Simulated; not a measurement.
# Geometry relaxation of InP (part 1 of 3)

System: InP (12 atoms in the cell).
Method: DFT PBEsol, scalar-relativistic, plane waves, PAW, no spin polarisation.

The structure derives from an entry of the Crystallography Open Database. It belongs to a series of runs on one base structure; here: wire along [0 0 1], 12 atoms a period. Figures and captions count atoms from 1; the log counts them from 0 in places.

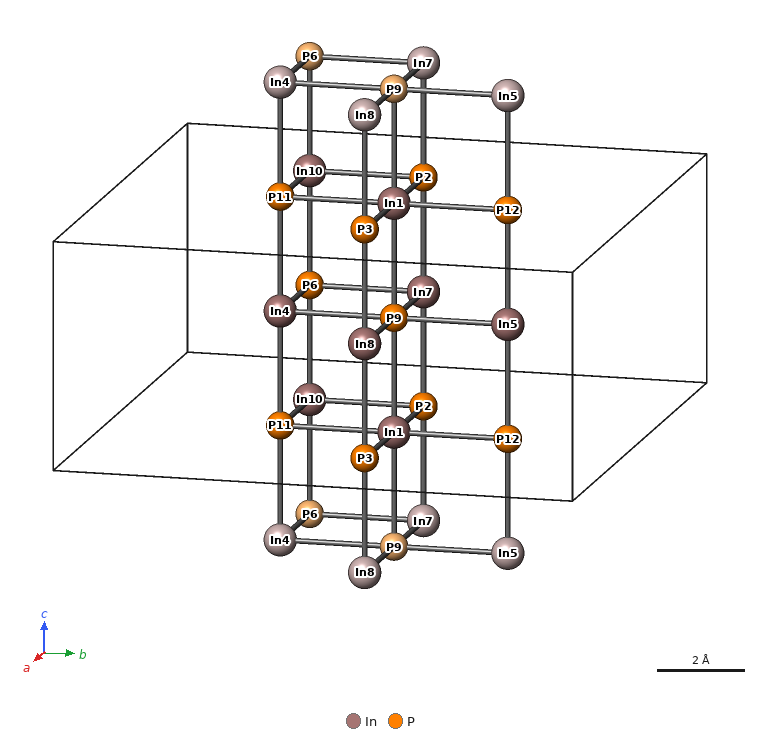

The structure as given in the input (ball-and-stick view of the cell of the calculation, with the vacuum cut short, seen slightly off an axis; neighbours outside the cell are drawn fainter; atoms are numbered from 1 in the order of the input).

**Summary**

- outcome: converged
- electrons treated: 108
- free energy: −37588.5311 eV
- Fermi energy: −1.153 eV
- gap on the k-point mesh: none (metallic)
- final volume: 1055.59 Å³
- largest force (length of the vector) at the end: 0.015 eV/Å
- hardware: 4 threads of AMD EPYC (Zen 3), 64 GiB of memory available, shared host
- wall time: 10 min (CPU time 39 min)
- peak memory: 2 GiB

**Remarks**

Warnings of the run: the exchange-correlation potential is rough where the density is thin.

**Input**
```yaml
crystal:
  lattice:
    - [14.5, 0.0, 0.0]
    - [0.0, 14.8, 0.0]
    - [0.0, 0.0, 5.4591339208]
  atoms:
    - { symbol: In, position: [0.5, 0.5, 0.0] }
    - { symbol: P, position: [0.3117540027, 0.5, 0.0] }
    - { symbol: P, position: [0.6882459973, 0.5, 0.0] }
    - { symbol: In, position: [0.5, 0.3155698, 0.5] }
    - { symbol: In, position: [0.5, 0.6844302, 0.5] }
    - { symbol: P, position: [0.3117540027, 0.3155698, 0.5] }
    - { symbol: In, position: [0.3117540027, 0.5, 0.5] }
    - { symbol: In, position: [0.6882459973, 0.5, 0.5] }
    - { symbol: P, position: [0.5, 0.5, 0.5] }
    - { symbol: In, position: [0.3117540027, 0.3155698, 0.0] }
    - { symbol: P, position: [0.5, 0.3155698, 0.0] }
    - { symbol: P, position: [0.5, 0.6844302, 0.0] }
basis:
  ecutwfc: 420
kpoints:
  mp_grid: { grid: [1, 1, 10] }
hamiltonian:
  xc: pbesol
scf:
  occupations: { method: gaussian, width: 0.05 }
output:
  forces: true
  stress: true
  eigenvalues: true
  populations: true
  write_density: true
  write_potential: true
  elf: true
  volumetric_format: npy
relax:
  adjacent_minimum: "off"
  f_tol: 0.02
  max_steps: 45
  cell: { fix: [a, b, alpha, beta, gamma], stress_tol: 0.03 }
```

Launched with:
```bash
dft run input.yaml --threads 4 --pin off --max-ram 11264MiB --backend cpu --events-out ev --progress --plain --runs-dir out
```

**Output**
```
Engine: dft, x86_64-unknown-linux-gnu
Pseudopotentials: kind: paw
Pseudopotential: In, paw, valence charge 13, recommended cutoff 420 eV (normal), In.paw
Pseudopotential: P, paw, valence charge 5, recommended cutoff 420 eV (normal), P.paw
Functional definition: PBEsol
  exchange = pbesol_x
  correlation = pbesol_c
Crystal: 12 atoms, lattice volume = 1171.530 Å³
Basis set: ecut = 420 eV, 22899 PW (Γ), exchange–correlation on 200×200×80 points (8 copies of the dense FFT grid, shifted against one another)
Bands: 66, of which v1, the nominal top of the filled ones, is band 54 counted from 1 (53 counted from 0)
Symmetry: 2 space group operations
Space group: Pm (ITA 6), of the structure as read, at distance tolerance 1.1e-4 Å
k-points: 6 of 10
Non-local potential: In, projectors of the file, l = 0: 2, l = 1: 2, l = 2: 2, l = 3: 2
Non-local potential: P, projectors of the file, l = 0: 2, l = 1: 2, l = 2: 2
PAW form: soft (Blöchl's): semilocal exchange-correlation on the pseudo side does not see the compensation charge
PAW frozen core: In, regenerated for the run's functional, and the local potential with it (the file was generated under x = pbe(κ = 0.804, μ = 0.2195149727645171), c = pbe(β = 0.06672455060314922))
PAW frozen core: P, regenerated for the run's functional, and the local potential with it (the file was generated under x = pbe(κ = 0.804, μ = 0.2195149727645171), c = pbe(β = 0.06672455060314922))
PAW one-centre angular grid: In, 590 points (default); XC on 64 Gauss nodes
PAW one-centre angular grid: P, 110 points (default); XC on 64 Gauss nodes
Initial density: superposition of atomic densities (neutral atoms: chi_scale 0, normalization atom), corrected by the library's trained network
Initial wavefunctions: pseudopotential atomic-orbital guess
Functional: x = pbesol(κ = 0.804, μ = 0.12345679012345678), c = pbesol(β = 0.046)
SCF iter   1: F=—  HF=-37585.564648 eV  |F-HF|=—  |Δ(HF+E_count)|=         —  Δρ=3.86e-3  dr2=5.73e-1  ethr=1.77e-3  ⟨swp⟩=10.7  Hψ=1847  notcnv=0  defer=3
preconditioner: auto → LDOS  [insulator: Δε(μ)=0.048 eV  Ē_g=11.898 eV  σ=0.050 eV  W_gap=0.50  n_scr=134 (ndim 8)  ℏωp=11.3 eV  f_vac=0.657  D(μ)=12.45/eV (n_scr^D=54)  ε∞_Penn≈1.9  β→1.0]
SCF iter   2: F=—  HF=-37585.505471 eV  |F-HF|=—  |Δ(HF+E_count)|=   5.92e-2  Δρ=2.58e-3  dr2=1.55e-1  ethr=5.31e-4  ⟨swp⟩=3.0  Hψ=788  notcnv=0  defer=30
SCF iter   3: F=—  HF=-37585.485906 eV  |F-HF|=—  |Δ(HF+E_count)|=   1.96e-2  Δρ=1.36e-3  dr2=8.08e-2  ethr=1.44e-4  ⟨swp⟩=3.0  Hψ=801  notcnv=0  defer=30
SCF iter   4: F=—  HF=-37585.478288 eV  |F-HF|=—  |Δ(HF+E_count)|=   7.62e-3  Δρ=8.13e-4  dr2=2.36e-2  ethr=7.48e-5  ⟨swp⟩=2.3  Hψ=544  notcnv=0  defer=30
SCF iter   5: F=—  HF=-37585.475501 eV  |F-HF|=—  |Δ(HF+E_count)|=   2.79e-3  Δρ=2.96e-4  dr2=4.48e-3  ethr=2.18e-5  ⟨swp⟩=2.0  Hψ=419  notcnv=0  defer=30
SCF iter   6: F=—  HF=-37585.475126 eV  |F-HF|=—  |Δ(HF+E_count)|=   3.76e-4  Δρ=1.25e-4  dr2=5.86e-4  ethr=4.15e-6  ⟨swp⟩=2.0  Hψ=436  notcnv=0  defer=30
SCF iter   7: F=—  HF=-37585.475121 eV  |F-HF|=—  |Δ(HF+E_count)|=   5.12e-6  Δρ=5.98e-5  dr2=1.68e-4  ethr=5.42e-7  ⟨swp⟩=2.0  Hψ=457  notcnv=0  defer=30
SCF iter   8: F=—  HF=-37585.475111 eV  |F-HF|=—  |Δ(HF+E_count)|=   9.57e-6  Δρ=2.55e-5  dr2=2.73e-5  ethr=1.56e-7  ⟨swp⟩=2.0  Hψ=517  notcnv=0  defer=30
SCF iter   9: F=—  HF=-37585.474803 eV  |F-HF|=—  |Δ(HF+E_count)|=   3.08e-4  Δρ=1.09e-5  dr2=4.28e-6  ethr=2.53e-8  ⟨swp⟩=2.0  Hψ=683  notcnv=0  defer=30
SCF iter  10: F=—  HF=-37585.474803 eV  |F-HF|=—  |Δ(HF+E_count)|=   1.53e-7  Δρ=4.18e-6  dr2=6.46e-7  ethr=3.96e-9  ⟨swp⟩=2.2  Hψ=534  notcnv=0  defer=30
SCF iter  11: F=-37585.474804 eV  HF=-37585.474804 eV  |F-HF|=2.98e-9  |Δ(HF+E_count)|=   1.74e-7  Δρ=1.58e-6  dr2=5.55e-8  ethr=9.26e-11  ⟨swp⟩=19.7  Hψ=3594  notcnv=0
SCF 1 converged in 11 iterations: F = -37585.474804 eV  dr2 = 5.55e-8
  greatest PAW one-centre occupation: 0.983 electrons in one spin orbital (limit 2), on the In atom at site 4 (counted from 0), in its partial waves of l = 2
relax step   1: F+E_penalty+E_count = -37585.47480364 eV  Δ(F+E_penalty+E_count) = +0.000e0 eV  max|allowed force component| = 7.040e-1 eV/Å  Δτ_max = 0.0000 Å  P = -1.303 GPa  Ω = 1171.530 Å³  fix = [a, b, alpha, beta, gamma]  reactions: a -0.675, b -0.675 GPa; gamma -0.079 GPa/rad  (11 SCF iters, dr2 threshold 1.00e-7 eV, accepted)
Crystal: 12 atoms, lattice volume = 1132.748 Å³
Basis set: ecut = 420 eV, 22169 PW (Γ), exchange–correlation on 200×200×80 points (8 copies of the dense FFT grid, shifted against one another)
Initial density: handed on by an earlier stage of this run
Initial wavefunctions: those handed on with the density
iter 1 solved again at ethr=3.40e-4 eV; its pass at ethr=3.10e-3 eV (dr2=3.67e-1 eV) is discarded
SCF iter   1: F=—  HF=-37586.336759 eV  |F-HF|=—  |Δ(HF+E_count)|=         —  Δρ=3.91e-3  dr2=3.70e-1  ethr=3.40e-4  ⟨swp⟩=3.3  Hψ=2371  notcnv=0
preconditioner: auto → LDOS  [insulator: Δε(μ)=0.053 eV  Ē_g=12.151 eV  σ=0.050 eV  W_gap=0.54  n_scr=134 (ndim 8)  ℏωp=11.5 eV  f_vac=0.665  D(μ)=9.54/eV (n_scr^D=26)  ε∞_Penn≈1.9  β→1.0]
SCF iter   2: F=—  HF=-37586.304268 eV  |F-HF|=—  |Δ(HF+E_count)|=   3.25e-2  Δρ=2.61e-3  dr2=1.87e-1  ethr=3.40e-4  ⟨swp⟩=4.7  Hψ=868  notcnv=0
SCF iter   3: F=—  HF=-37586.268944 eV  |F-HF|=—  |Δ(HF+E_count)|=   3.53e-2  Δρ=9.92e-4  dr2=4.14e-2  ethr=1.73e-4  ⟨swp⟩=3.5  Hψ=842  notcnv=0  defer=5
SCF iter   4: F=—  HF=-37586.262858 eV  |F-HF|=—  |Δ(HF+E_count)|=   6.09e-3  Δρ=3.83e-4  dr2=7.69e-3  ethr=3.83e-5  ⟨swp⟩=2.3  Hψ=665  notcnv=0  defer=8
SCF iter   5: F=—  HF=-37586.262215 eV  |F-HF|=—  |Δ(HF+E_count)|=   6.43e-4  Δρ=1.87e-4  dr2=2.35e-3  ethr=7.12e-6  ⟨swp⟩=2.0  Hψ=471  notcnv=0  defer=8
SCF iter   6: F=—  HF=-37586.261979 eV  |F-HF|=—  |Δ(HF+E_count)|=   2.36e-4  Δρ=7.73e-5  dr2=2.36e-4  ethr=2.17e-6  ⟨swp⟩=2.0  Hψ=488  notcnv=0  defer=8
SCF iter   7: F=—  HF=-37586.261642 eV  |F-HF|=—  |Δ(HF+E_count)|=   3.37e-4  Δρ=3.00e-5  dr2=2.41e-5  ethr=2.18e-7  ⟨swp⟩=2.0  Hψ=598  notcnv=0  defer=8
SCF iter   8: F=—  HF=-37586.261644 eV  |F-HF|=—  |Δ(HF+E_count)|=   2.58e-6  Δρ=1.35e-5  dr2=5.18e-6  ethr=2.23e-8  ⟨swp⟩=2.0  Hψ=536  notcnv=0  defer=8
SCF iter   9: F=-37586.261645 eV  HF=-37586.261645 eV  |F-HF|=1.60e-8  |Δ(HF+E_count)|=   1.05e-6  Δρ=4.82e-6  dr2=4.42e-7  ethr=1.11e-9  ⟨swp⟩=19.0  Hψ=3821  notcnv=0
SCF 2 converged in 9 iterations: F = -37586.261645 eV  dr2 = 4.42e-7
relax step   2: F+E_penalty+E_count = -37586.26164549 eV  Δ(F+E_penalty+E_count) = -7.868e-1 eV  max|allowed force component| = 2.793e-1 eV/Å  Δτ_max = 0.1946 Å  P = -0.282 GPa  Ω = 1132.748 Å³  energy of the carried Pulay correction = +2.038e-3 eV  fix = [a, b, alpha, beta, gamma]  reactions: a +0.163, b +0.163 GPa; gamma -0.041 GPa/rad  (9 SCF iters, dr2 threshold 1.20e-6 eV, accepted)
[... from here on the SCF iterations and repeated set-up lines of each step are left out, up to the last step ...]
SCF 3 converged in 9 iterations: F = -37586.550512 eV  dr2 = 2.78e-7
relax step   3: F+E_penalty+E_count = -37586.55051218 eV  Δ(F+E_penalty+E_count) = -2.889e-1 eV  max|allowed force component| = 3.679e-1 eV/Å  Δτ_max = 0.1938 Å  P = +0.154 GPa  Ω = 1098.992 Å³  energy of the carried Pulay correction = +3.869e-3 eV  fix = [a, b, alpha, beta, gamma]  reactions: a +0.106, b +0.106 GPa; gamma -0.069 GPa/rad  (9 SCF iters, dr2 threshold 1.20e-6 eV, accepted)
SCF 4 converged in 7 iterations: F = -37586.753700 eV  dr2 = 7.37e-7
relax step   4: F+E_penalty+E_count = -37586.75370004 eV  Δ(F+E_penalty+E_count) = -2.032e-1 eV  max|allowed force component| = 4.783e-1 eV/Å  Δτ_max = 0.1950 Å  P = +0.114 GPa  Ω = 1095.284 Å³  energy of the carried Pulay correction = +4.074e-3 eV  fix = [a, b, alpha, beta, gamma]  reactions: a -0.109, b -0.109 GPa; gamma -0.131 GPa/rad  (7 SCF iters, dr2 threshold 1.20e-6 eV, accepted)
SCF 5 converged in 8 iterations: F = -37587.092509 eV  dr2 = 1.10e-6
relax step   5: F+E_penalty+E_count = -37587.09250864 eV  Δ(F+E_penalty+E_count) = -3.388e-1 eV  max|allowed force component| = 8.847e-1 eV/Å  Δτ_max = 0.1949 Å  P = +0.127 GPa  Ω = 1097.040 Å³  energy of the carried Pulay correction = +3.977e-3 eV  fix = [a, b, alpha, beta, gamma]  reactions: a -0.242, b -0.242 GPa; gamma -0.326 GPa/rad  (8 SCF iters, dr2 threshold 1.20e-6 eV, accepted)
SCF 6 converged in 10 iterations: F = -37587.640794 eV  dr2 = 3.80e-7
relax step   6: F+E_penalty+E_count = -37587.64079437 eV  Δ(F+E_penalty+E_count) = -5.483e-1 eV  max|allowed force component| = 1.481e0 eV/Å  Δτ_max = 0.1949 Å  P = +0.228 GPa  Ω = 1101.601 Å³  energy of the carried Pulay correction = +3.726e-3 eV  fix = [a, b, alpha, beta, gamma]  reactions: a -0.154, b -0.154 GPa; gamma -0.320 GPa/rad  (10 SCF iters, dr2 threshold 1.20e-6 eV, accepted)
SCF 7 converged in 10 iterations: F = -37587.593282 eV  dr2 = 4.84e-7
relax step   7: F+E_penalty+E_count = -37587.59328164 eV  Δ(F+E_penalty+E_count) = +4.751e-2 eV  max|allowed force component| = 3.160e0 eV/Å  Δτ_max = 0.1931 Å  P = +0.752 GPa  Ω = 1103.310 Å³  energy of the carried Pulay correction = +3.632e-3 eV  fix = [a, b, alpha, beta, gamma]  (10 SCF iters, dr2 threshold 1.20e-6 eV, rejected (line search))
SCF 8 converged in 18 iterations: F = -37587.929658 eV  dr2 = 1.31e-11
relax step   8: F+E_penalty+E_count = -37587.92965834 eV  Δ(F+E_penalty+E_count) = -2.889e-1 eV  max|allowed force component| = 8.793e-1 eV/Å  Δτ_max = 0.0948 Å  P = +0.064 GPa  Ω = 1111.037 Å³  energy of the carried Pulay correction = +3.210e-3 eV  fix = [a, b, alpha, beta, gamma]  reactions: a -0.104, b -0.104 GPa; gamma -0.178 GPa/rad  (18 SCF iters, accepted)
SCF 9 converged in 8 iterations: F = -37588.051728 eV  dr2 = 1.21e-7
relax step   9: F+E_penalty+E_count = -37588.05172773 eV  Δ(F+E_penalty+E_count) = -1.221e-1 eV  max|allowed force component| = 5.417e-1 eV/Å  Δτ_max = 0.1000 Å  P = +0.002 GPa  Ω = 1111.664 Å³  energy of the carried Pulay correction = +3.176e-3 eV  fix = [a, b, alpha, beta, gamma]  reactions: a -0.069, b -0.070 GPa; gamma -0.099 GPa/rad  (8 SCF iters, dr2 threshold 1.20e-6 eV, accepted)
SCF 10 converged in 9 iterations: F = -37588.103942 eV  dr2 = 9.85e-7
relax step  10: F+E_penalty+E_count = -37588.10394234 eV  Δ(F+E_penalty+E_count) = -5.221e-2 eV  max|allowed force component| = 1.606e-1 eV/Å  Δτ_max = 0.1135 Å  P = -0.014 GPa  Ω = 1110.881 Å³  energy of the carried Pulay correction = +3.218e-3 eV  fix = [a, b, alpha, beta, gamma]  reactions: a +0.005, b -0.003 GPa; gamma -0.027 GPa/rad  (9 SCF iters, dr2 threshold 1.20e-6 eV, accepted)
SCF 11 converged in 9 iterations: F = -37588.138511 eV  dr2 = 1.38e-7
relax step  11: F+E_penalty+E_count = -37588.13851075 eV  Δ(F+E_penalty+E_count) = -3.457e-2 eV  max|allowed force component| = 1.275e-1 eV/Å  Δτ_max = 0.0819 Å  P = -0.013 GPa  Ω = 1108.013 Å³  energy of the carried Pulay correction = +3.375e-3 eV  fix = [a, b, alpha, beta, gamma]  reactions: a +0.040, b +0.016 GPa; gamma -0.026 GPa/rad  (9 SCF iters, dr2 threshold 1.20e-6 eV, accepted)
SCF 12 converged in 9 iterations: F = -37588.078340 eV  dr2 = 5.72e-7
relax step  12: F+E_penalty+E_count = -37588.07834003 eV  Δ(F+E_penalty+E_count) = +6.017e-2 eV  max|allowed force component| = 4.428e-1 eV/Å  Δτ_max = 0.1951 Å  P = -0.088 GPa  Ω = 1100.480 Å³  energy of the carried Pulay correction = +3.788e-3 eV  fix = [a, b, alpha, beta, gamma]  (9 SCF iters, dr2 threshold 1.02e-6 eV, rejected (line search))
SCF 13 converged in 15 iterations: F = -37588.168486 eV  dr2 = 4.97e-12
relax step  13: F+E_penalty+E_count = -37588.16848562 eV  Δ(F+E_penalty+E_count) = -2.997e-2 eV  max|allowed force component| = 1.030e-1 eV/Å  Δτ_max = 0.0930 Å  P = +0.005 GPa  Ω = 1102.421 Å³  energy of the carried Pulay correction = +3.681e-3 eV  fix = [a, b, alpha, beta, gamma]  reactions: a +0.089, b +0.022 GPa; gamma +0.006 GPa/rad  (15 SCF iters, accepted)
SCF 14 converged in 9 iterations: F = -37588.200246 eV  dr2 = 4.52e-7
relax step  14: F+E_penalty+E_count = -37588.20024623 eV  Δ(F+E_penalty+E_count) = -3.176e-2 eV  max|allowed force component| = 2.865e-1 eV/Å  Δτ_max = 0.0951 Å  P = -0.034 GPa  Ω = 1095.157 Å³  energy of the carried Pulay correction = +4.081e-3 eV  fix = [a, b, alpha, beta, gamma]  reactions: a +0.107, b -0.039 GPa; gamma +0.039 GPa/rad  (9 SCF iters, dr2 threshold 6.63e-7 eV, accepted)
SCF 15 converged in 11 iterations: F = -37588.270547 eV  dr2 = 6.89e-8
relax step  15: F+E_penalty+E_count = -37588.27054686 eV  Δ(F+E_penalty+E_count) = -7.030e-2 eV  max|allowed force component| = 3.992e-1 eV/Å  Δτ_max = 0.1431 Å  P = -0.087 GPa  Ω = 1085.630 Å³  energy of the carried Pulay correction = +4.609e-3 eV  fix = [a, b, alpha, beta, gamma]  reactions: a +0.082, b -0.079 GPa; gamma +0.069 GPa/rad  (11 SCF iters, dr2 threshold 1.20e-6 eV, accepted)
SCF 16 converged in 9 iterations: F = -37588.315770 eV  dr2 = 3.69e-7
relax step  16: F+E_penalty+E_count = -37588.31576970 eV  Δ(F+E_penalty+E_count) = -4.522e-2 eV  max|allowed force component| = 4.607e-1 eV/Å  Δτ_max = 0.1934 Å  P = -0.156 GPa  Ω = 1072.975 Å³  energy of the carried Pulay correction = +5.318e-3 eV  fix = [a, b, alpha, beta, gamma]  reactions: a -0.066, b -0.003 GPa; gamma +0.096 GPa/rad  (9 SCF iters, dr2 threshold 1.20e-6 eV, accepted)
SCF 17 converged in 9 iterations: F = -37588.429362 eV  dr2 = 2.86e-9
relax step  17: F+E_penalty+E_count = -37588.42936236 eV  Δ(F+E_penalty+E_count) = -1.136e-1 eV  max|allowed force component| = 2.876e-1 eV/Å  Δτ_max = 0.2000 Å  P = +0.042 GPa  Ω = 1070.104 Å³  energy of the carried Pulay correction = +5.480e-3 eV  fix = [a, b, alpha, beta, gamma]  reactions: a -0.068, b +0.281 GPa; gamma -0.032 GPa/rad  (9 SCF iters, dr2 threshold 1.20e-6 eV, accepted)
SCF 18 converged in 9 iterations: F = -37588.475392 eV  dr2 = 1.92e-7
relax step  18: F+E_penalty+E_count = -37588.47539208 eV  Δ(F+E_penalty+E_count) = -4.603e-2 eV  max|allowed force component| = 3.594e-1 eV/Å  Δτ_max = 0.1429 Å  P = -0.030 GPa  Ω = 1065.250 Å³  energy of the carried Pulay correction = +5.755e-3 eV  fix = [a, b, alpha, beta, gamma]  reactions: a -0.204, b +0.150 GPa; gamma -0.073 GPa/rad  (9 SCF iters, dr2 threshold 1.20e-6 eV, accepted)
SCF 19 converged in 7 iterations: F = -37588.500830 eV  dr2 = 1.64e-7
relax step  19: F+E_penalty+E_count = -37588.50083032 eV  Δ(F+E_penalty+E_count) = -2.544e-2 eV  max|allowed force component| = 1.985e-1 eV/Å  Δτ_max = 0.2000 Å  P = +0.007 GPa  Ω = 1057.070 Å³  energy of the carried Pulay correction = +6.221e-3 eV  fix = [a, b, alpha, beta, gamma]  reactions: a +0.095, b -0.029 GPa; gamma +0.041 GPa/rad  (7 SCF iters, dr2 threshold 1.20e-6 eV, accepted)
SCF 20 converged in 6 iterations: F = -37588.519752 eV  dr2 = 2.86e-7
relax step  20: F+E_penalty+E_count = -37588.51975230 eV  Δ(F+E_penalty+E_count) = -1.892e-2 eV  max|allowed force component| = 1.047e-1 eV/Å  Δτ_max = 0.0874 Å  P = +0.012 GPa  Ω = 1061.669 Å³  energy of the carried Pulay correction = +5.958e-3 eV  fix = [a, b, alpha, beta, gamma]  reactions: a +0.026, b -0.001 GPa; gamma +0.048 GPa/rad  (6 SCF iters, dr2 threshold 1.20e-6 eV, accepted)
SCF 21 converged in 9 iterations: F = -37588.529270 eV  dr2 = 3.14e-7
relax step  21: F+E_penalty+E_count = -37588.52926983 eV  Δ(F+E_penalty+E_count) = -9.518e-3 eV  max|allowed force component| = 1.094e-1 eV/Å  Δτ_max = 0.1096 Å  P = -0.015 GPa  Ω = 1054.069 Å³  energy of the carried Pulay correction = +6.393e-3 eV  fix = [a, b, alpha, beta, gamma]  reactions: a -0.067, b -0.025 GPa; gamma -0.004 GPa/rad  (9 SCF iters, dr2 threshold 6.85e-7 eV, accepted)
SCF 22 converged in 7 iterations: F = -37588.534081 eV  dr2 = 1.92e-7
relax step  22: F+E_penalty+E_count = -37588.53408120 eV  Δ(F+E_penalty+E_count) = -4.811e-3 eV  max|allowed force component| = 4.250e-2 eV/Å  Δτ_max = 0.0235 Å  P = +0.009 GPa  Ω = 1055.094 Å³  energy of the carried Pulay correction = +6.334e-3 eV  fix = [a, b, alpha, beta, gamma]  reactions: a -0.009, b -0.000 GPa; gamma -0.013 GPa/rad  (7 SCF iters, dr2 threshold 7.48e-7 eV, accepted)
SCF 23 converged in 9 iterations: F = -37588.534427 eV  dr2 = 2.93e-8
relax step  23: F+E_penalty+E_count = -37588.53442685 eV  Δ(F+E_penalty+E_count) = -3.457e-4 eV  max|allowed force component| = 5.435e-2 eV/Å  Δτ_max = 0.0452 Å  P = -0.011 GPa  Ω = 1057.732 Å³  energy of the carried Pulay correction = +6.183e-3 eV  fix = [a, b, alpha, beta, gamma]  reactions: a -0.000, b -0.006 GPa; gamma +0.006 GPa/rad  (9 SCF iters, dr2 threshold 1.13e-7 eV, accepted)
SCF 24 converged in 7 iterations: F = -37588.535648 eV  dr2 = 1.82e-7
```
